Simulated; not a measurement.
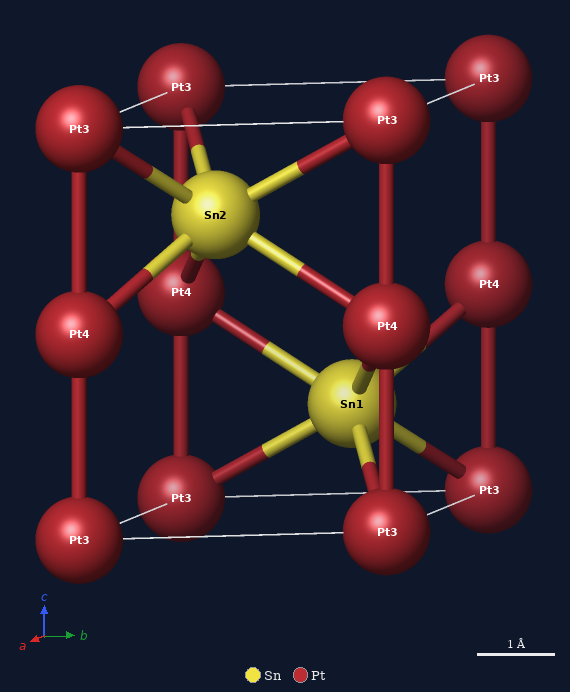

This is a symmetric starting cell of SnPt. A ball-and-stick model of the cell of the calculation, seen slightly off an axis.

The calculation used DFT PBE, scalar-relativistic, plane waves, PAW. Set-up: plane-wave cutoff 420 eV; k-point mesh 12 × 12 × 8; occupations gaussian; smearing width 0.1 eV; no spin polarisation.

Now this is done to it. The cell is strained by −7.9 % along c and +1.1 % across it (volume −5.7 %), the atoms keeping their fractional coordinates. No relaxation follows. The starting cell wasn't computed here and needn't be at equilibrium, so the pressure needn't be due to the change alone.

Input file:
```yaml
crystal:
  lattice:
    - [4.148239481, 0.0, 0.0]
    - [-2.0741197405, 3.5924807715, 0.0]
    - [0.0, 0.0, 5.01298551]
  atoms:
    - { symbol: Sn, position: [0.3333333333, 0.6666666667, 0.25] }
    - { symbol: Sn, position: [0.6666666667, 0.3333333333, 0.75] }
    - { symbol: Pt, position: [0.0, 0.0, 0.0] }
    - { symbol: Pt, position: [0.0, 0.0, 0.5] }
basis:
  ecutwfc: 420
kpoints:
  mp_grid: { grid: [12, 12, 8] }
hamiltonian:
  xc: pbe
scf:
  occupations: { method: gaussian, width: 0.1 }
output:
  forces: true
  stress: true
  eigenvalues: true
```

Run as
```bash
dft run input.yaml --threads 1 --pin off --max-ram 1331MiB --backend cpu --events-out ev --progress --plain --runs-dir out
```

> Predict the response.

The pressure is 23.1 GPa (not all of it need come from the change, since the unchanged cell can be under pressure at this level too). The principal stresses (compression positive) are 43.1 GPa along c and 13.2 GPa across it. All forces vanish by symmetry. Among the bonded contacts that change: Pt–Pt 2.720 → 2.506 Å, Pt–Sn 2.731 → 2.703 Å. The space group stays P6_3/mmc (No. 194).

The changed structure in the same view:

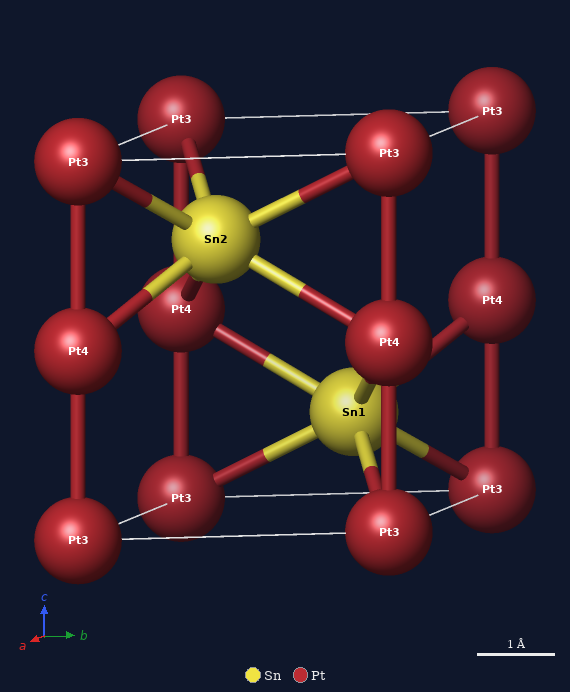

The PBE single point behind this (4 atoms in its input) took 26 s of wall time on one thread (processor not recorded). The program was a development build.
